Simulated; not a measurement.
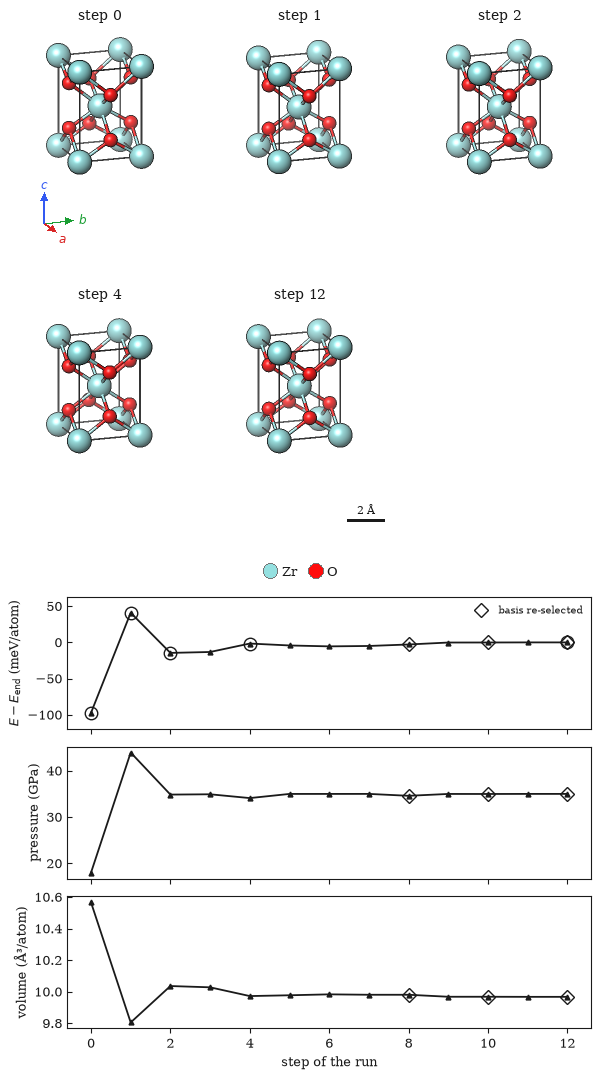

Frames of a relaxation of a crystal of ZrO₂ (set up in P4_2/nmc), marked on the history of the run. Style: ball-and-stick. Shown: the cell of the calculation, slightly off an axis.

Case: relaxed at 35 GPa.

The calculation used DFT PBE, scalar-relativistic, plane waves, PAW.

Input
```yaml
crystal:
  lattice:
    - [3.5392480992, 0.0, 0.0]
    - [0.0, 3.5392480992, 0.0]
    - [0.0, 0.0, 5.0611591951]
  atoms:
    - { symbol: Zr, position: [0.0, 0.0, 0.0] }
    - { symbol: Zr, position: [0.5, 0.5, 0.5] }
    - { symbol: O, position: [0.0, 0.5, 0.2136844251] }
    - { symbol: O, position: [0.0, 0.5, 0.7136844251] }
    - { symbol: O, position: [0.5, 0.0, 0.2863155749] }
    - { symbol: O, position: [0.5, 0.0, 0.7863155749] }
basis:
  ecutwfc: 420
kpoints:
  mp_grid: { grid: [6, 6, 6] }
hamiltonian:
  xc: pbe
scf:
  occupations: { method: fixed }
output:
  forces: true
  stress: true
  eigenvalues: true
relax:
  adjacent_minimum: "off"
  f_tol: 0.001
  max_steps: 60
  cell: { stress_tol: 0.02, p_target: 35.0 }
```

Run as
```bash
dft run input.yaml --threads 1 --pin off --max-ram 3072MiB --backend cpu --events-out ev --progress --plain --runs-dir out
```

What happens along the run?

Answer. After 9 accepted moves (12 points after the start) the energy has risen by 97.3 meV per atom. With the target pressure of 35 GPa, the enthalpy E + pV changes by −33.5 meV per atom. Largest force component: 0.00022 eV/Å at the start, under 0.0001 eV/Å at the end. The pressure goes from 17.99 to 35.00 GPa. At 3 points the geometry stayed and the basis and grid were re-selected for the new cell (energy shift of 2.1 meV per atom at most each time). The largest moves relative to the cell, 0.080 Å, are those of O3, O4, O5 and O6. O5 goes along −c. Zr stays in place. The drawn cell changes as follows: a = b 3.539 → 3.480 Å (−1.7 %), c 5.061 → 4.937 Å (−2.4 %); the volume changes by −5.7 %. Among the contacts that change: Zr1–O4 2.287 → 2.192 Å, Zr1–Zr2 3.559 → 3.486 Å, Zr1–Zr1 3.539 → 3.480 Å. Bond angles that change, for instance: Zr2–O3–Zr2 101.4° → 105.1°, Zr1–O3–Zr1 117.1° → 113.8°. The space group stays P4_2/nmc (No. 137). Cost: 25 s on 1 thread of AMD EPYC 9R45 96-Core Processor (Zen 5), on a shared host, peak memory 0.43 GiB. Energy changes below include the shifts from bases selected anew. From step 0 to 1: O atoms move most (0.02 Å), volume −7.2 %, energy +138 meV per atom. From step 1 to 2: volume +2.4 %, energy −55.4 meV per atom. From step 2 to 4: O atoms move most (0.14 Å), volume −0.6 %, energy +12.9 meV per atom. From step 4 to 12: O atoms move most (0.07 Å), energy +1.6 meV per atom.

```tsv
step	E − E(0), meV/atom	largest force component, eV/Å	pressure, GPa	volume, Å³/atom	note
0	0.00	0.0002	17.99	10.566	
1	138.24	0.2280	43.93	9.805	
2	82.81	0.1260	34.85	10.036	
3	84.08	0.1179	34.91	10.028	
4	95.74	0.0209	34.10	9.972	
5	93.09	0.0060	34.99	9.978	
6	91.83	0.0049	35.00	9.983	
7	92.38	0.0002	35.00	9.981	
8	94.45	0.0012	34.59	9.981	same geometry, new basis
9	97.13	0.0000	34.99	9.968	
10	97.19	0.0001	34.98	9.968	same geometry, new basis
11	97.32	0.0000	35.00	9.968	
12	97.32	0.0000	35.00	9.968	same geometry, new basis
```
